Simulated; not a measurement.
## Single-point calculation, with input and output: MoS₂ (part 1 of 2)

- system: MoS₂ (R3m, 6 atoms in the cell)
- method: DFT LDA+U, scalar-relativistic, plane waves, PAW, Ueff = 3 eV on Mo atom 1 d; Ueff = 3 eV on Mo atom 4 d, spin-polarised

The structure derives from an entry of the Crystallography Open Database. It belongs to a series of runs on one base structure; here: antiferromagnetic start, free. Figures and captions count atoms from 1; the log counts them from 0 in places.

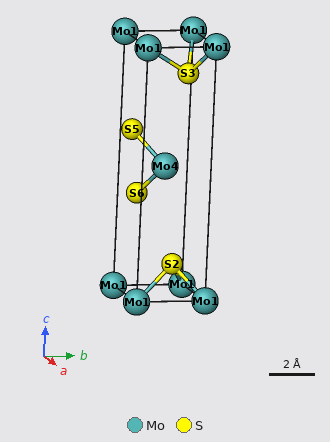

Figure 1. The structure as given in the input (ball-and-stick view of the reduced cell, seen slightly off an axis; atoms are numbered from 1 in the order of the input). Near neighbours in the crystal (not all of them lie inside the picture): Mo has 6 S at 2.36 Å; S has 3 Mo at 2.36 Å.

Key numbers:

- outcome: converged
- space group (tolerance 0.01 Å): R3m (160)
- electrons treated: 52
- free energy: −13162.2482 eV
- Fermi energy: 11.305 eV
- gap on the k-point mesh: 0.84 eV
- net moment of the cell: 0.00 μB
- integrated absolute moment: 0.00 μB
- pressure: 1.31 GPa
- largest force (length of the vector): 0.811 eV/Å
- hardware: 4 threads of Arm Neoverse V2, 24 GiB of memory available, shared host
- wall time: 24 s (CPU time 96 s)
- peak memory: 0.82 GiB

The program warns: starting moments were lost or changed; the typed occupations were not kept; the occupation matrices lower the symmetry.

Input file:
```yaml
crystal:
  lattice:
    - [1.58149989, -0.91307939, 12.24665642]
    - [-1.58149989, -0.91307939, 12.24665642]
    - [0.0, -3.65231756, 12.24665642]
  atoms:
    - { symbol: Mo, position: [0.0, 0.0, 0.0], spin: 2.0 }
    - { symbol: S, position: [0.7484, 0.7484, 0.6258] }
    - { symbol: S, position: [0.5849, 0.5849, 0.70755] }
    - { symbol: Mo, position: [0.0, 0.0, 0.5], spin: -2.0 }
    - { symbol: S, position: [0.7484, 0.7484, 0.1258] }
    - { symbol: S, position: [0.5849, 0.5849, 0.20755] }
basis:
  ecutwfc: 420
  ecutrho_ratio: 4
kpoints:
  mp_grid: { grid: [7, 7, 7] }
hamiltonian:
  xc: lda
  hubbard:
    sites:
      - { site: 0, l: d, u_eff: 3.0, starting_ns: [{ spin: up, occupation_matrix: s0up }, { spin: down, occupation_matrix: s0down }] }
      - { site: 3, l: d, u_eff: 3.0, starting_ns: [{ spin: up, occupation_matrix: s3up }, { spin: down, occupation_matrix: s3down }] }
    occupation_matrices:
      s0up:
        matrix:
          - [0.97, 0.0, 0.0, 0.0, 0.0]
          - [0.0, 0.02003, 0.0, 0.0, -0.0057]
          - [0.0, 0.0, 0.02, 0.0, 0.0]
          - [0.0, 0.0, 0.0, 0.02, 0.0]
          - [0.0, -0.0057, 0.0, 0.0, 0.96997]
      s0down:
        matrix:
          - [0.02, 0.0, 0.0, 0.0, 0.0]
          - [0.0, 0.02, 0.0, 0.0, 0.0]
          - [0.0, 0.0, 0.02, 0.0, 0.0]
          - [0.0, 0.0, 0.0, 0.02, 0.0]
          - [0.0, 0.0, 0.0, 0.0, 0.02]
      s3up:
        matrix:
          - [0.02, 0.0, 0.0, 0.0, 0.0]
          - [0.0, 0.02, 0.0, 0.0, 0.0]
          - [0.0, 0.0, 0.02, 0.0, 0.0]
          - [0.0, 0.0, 0.0, 0.02, 0.0]
          - [0.0, 0.0, 0.0, 0.0, 0.02]
      s3down:
        matrix:
          - [0.97, 0.0, 0.0, 0.0, 0.0]
          - [0.0, 0.02003, 0.0, 0.0, -0.0057]
          - [0.0, 0.0, 0.02, 0.0, 0.0]
          - [0.0, 0.0, 0.0, 0.02, 0.0]
          - [0.0, -0.0057, 0.0, 0.0, 0.96997]
    ns_hold: { iters: 8 }
scf:
  occupations: { method: gaussian, width: 0.05 }
  lower_state_search: "off"
  max_iter: 150
output:
  forces: true
  stress: true
  eigenvalues: true
  populations: true
  hubbard: { sites: [{ site: 0, l: d }, { site: 3, l: d }] }
  write_density: true
  write_potential: true
  elf: true
  volumetric_format: npy
magnetization:
  spin_polarized: true
```

Run as:
```bash
dft run input.yaml --threads 4 --pin off --max-ram 6144MiB --backend cpu --events-out ev --progress --plain --runs-dir out
```

What the program printed:
```
Warning: crystal.symmetry: narrowed to the stabiliser of the occupation matrices — unitary ops 6 → 2, anti-unitary 6 → 2; lowered by the specified shells (site 0, l: d), (site 3, l: d); largest admitted image defect 4.4e-16, smallest excluded 7.1e-1 — at a splitting's scale: the group the occupation matrices' own texture admits
basis.fft_grid_basis auto: the FFT boxes are laid along the combinations [[1, -1, 0], [0, 1, 0], [0, -1, 1]] of the cell's own vectors, 3.163, 12.382 and 3.163 Å long. The dense box has 24×90×24 points. Along the cell's own vectors, as sized, it would have 90×90×90, 14.06 times as many. Of the 6 symmetry operations that the crystal satisfies within crystal.symmetry.tolerance (time reversal apart; of a slab, those that keep its plane) the dense box along the cell's own vectors carries 6, and the one as laid loses 4 of those. basis.fft_grid_basis: typed keeps the cell's own vectors: state it where this run's energies or levels are differenced outside the engine with another run's, or held beside a run that keeps those vectors. Those combinations have planes normal to reciprocal vector 3, as the cell's own vectors have. Each planar average written beside output.write_density, output.write_potential has a row for each plane of the box: 24. The volumetric files lie along those combinations, not along the cell's own vectors: a cube or XSF file states them, and fields.json those of NumPy files.
Mo: projections on atomic orbitals take those of the free atom [Ar 3d10] 4s2 4p6 4d5 5s1, of charge +0.00 (hamiltonian.pseudopotentials.projection_atoms); the dataset's partial waves leave at most 6.0e-6 of an orbital's norm unspanned inside its sphere
S: projections on atomic orbitals take those of the free atom [Ne] 3s2 3p4, of charge +0.00 (hamiltonian.pseudopotentials.projection_atoms); the dataset's partial waves leave at most 1.6e-7 of an orbital's norm unspanned inside its sphere
Engine: dft, aarch64-unknown-linux-gnu
Pseudopotentials: kind: paw
Pseudopotential: Mo, paw, valence charge 14, recommended cutoff 420 eV (normal), Mo.paw
Pseudopotential: S, paw, valence charge 6, recommended cutoff 420 eV (normal), S.paw
Functional definition: SPW92
  exchange = slater_x
  correlation = pw_c
Crystal: 6 atoms, lattice volume = 106.108 Å³
Basis set: ecut = 420 eV, 2045 PW (Γ), FFT grids on a1−a2, a2, −a2+a3
Bands: 34, of which v1, the nominal top of the filled ones, is band 26 counted from 1 (25 counted from 0)
Symmetry: 2 space group operations
k-points: 100 of 343 (time reversal used)
Non-local potential: Mo, projectors of the file, l = 0: 3, l = 1: 2, l = 2: 2, l = 3: 1
Non-local potential: S, projectors of the file, l = 0: 2, l = 1: 2, l = 2: 2
PAW form: soft (Blöchl's): semilocal exchange-correlation on the pseudo side does not see the compensation charge
PAW frozen core: Mo, regenerated for the run's functional, and the local potential with it (the file was generated under x = pbe(κ = 0.804, μ = 0.2195149727645171), c = pbe(β = 0.06672455060314922))
PAW frozen core: S, regenerated for the run's functional, and the local potential with it (the file was generated under x = pbe(κ = 0.804, μ = 0.2195149727645171), c = pbe(β = 0.06672455060314922))
PAW one-centre angular grid: Mo, 590 points (default); XC on 64 Gauss nodes
PAW one-centre angular grid: S, 110 points (default); XC on 64 Gauss nodes
Initial density: superposition of atomic densities (chi_scale 0.1, normalization cell)
Starting moments: Σ|m| = 4 μB on 2 of 6 sites
Initial wavefunctions: pseudopotential atomic-orbital guess
Functional: x = slater, c = lda
```
